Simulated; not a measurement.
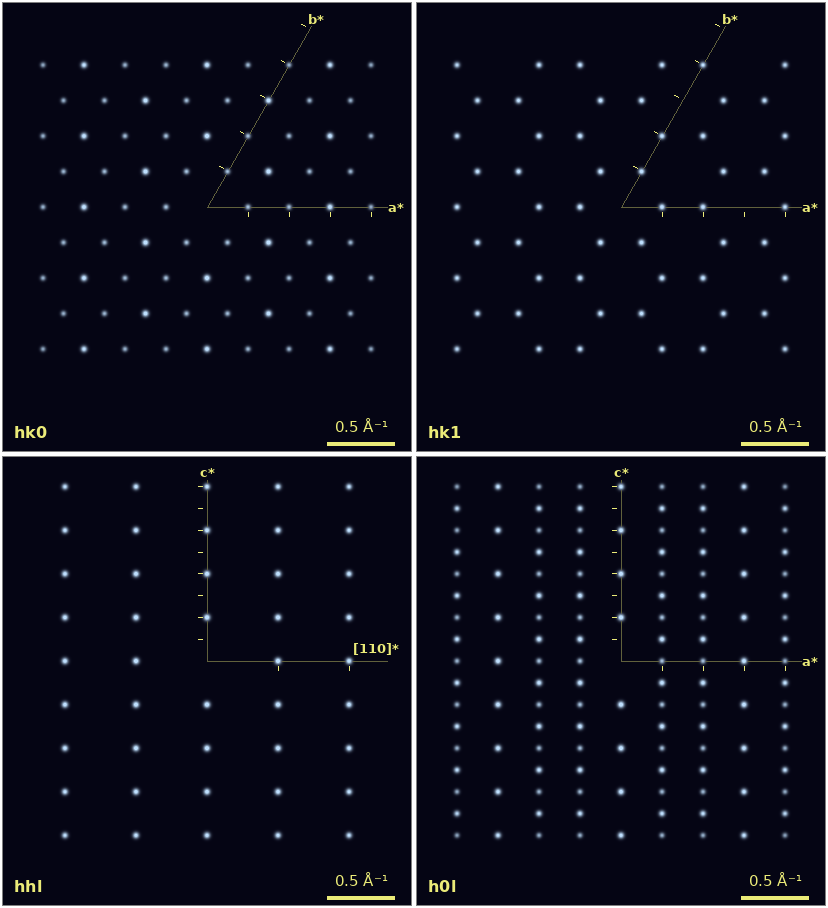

Four undistorted layers of reciprocal space, calculated for a single crystal (neutrons, kinematic |F|², B = 0.5 Å²). Tick marks count the reciprocal lattice steps of the conventional cell along each axis.

The compound is Na. Structure: coordinates from a relaxation with the program, DFT PBE, scalar-relativistic, plane waves, PAW.

What cell do the layers give?

a* = 0.308, b* = 0.308, c* = 0.164 Å⁻¹, γ* = 60°; the cell is hexagonal with a = 3.75 Å, c = 6.10 Å (hexagonal axes).

List the systematic absences.

Reflections are present only under these conditions. hkl: no condition; hk0: no condition; h0l: no condition; hhl: l = 2n; 00l: l = 2n. The lattice is primitive (P). Further gaps, such as 0 3 1, 3 0 1, 3 0 3, come from atoms on special positions, not from the group's general conditions.

Which space groups fit?

The intensities have Laue symmetry 6/mmm (the hk0 layer shows 6mm, hk1 shows 6mm). With these conditions the candidates are P6_3mc (No. 186), P-62c (No. 190), P6_3/mmc (No. 194). Diffraction geometry alone does not choose among them; the structure has P6_3/mmc.

Cost: the PBE cell relaxation behind this (2 atoms in its input) took 32 s of wall time on one thread (processor not recorded). The program was a development build.
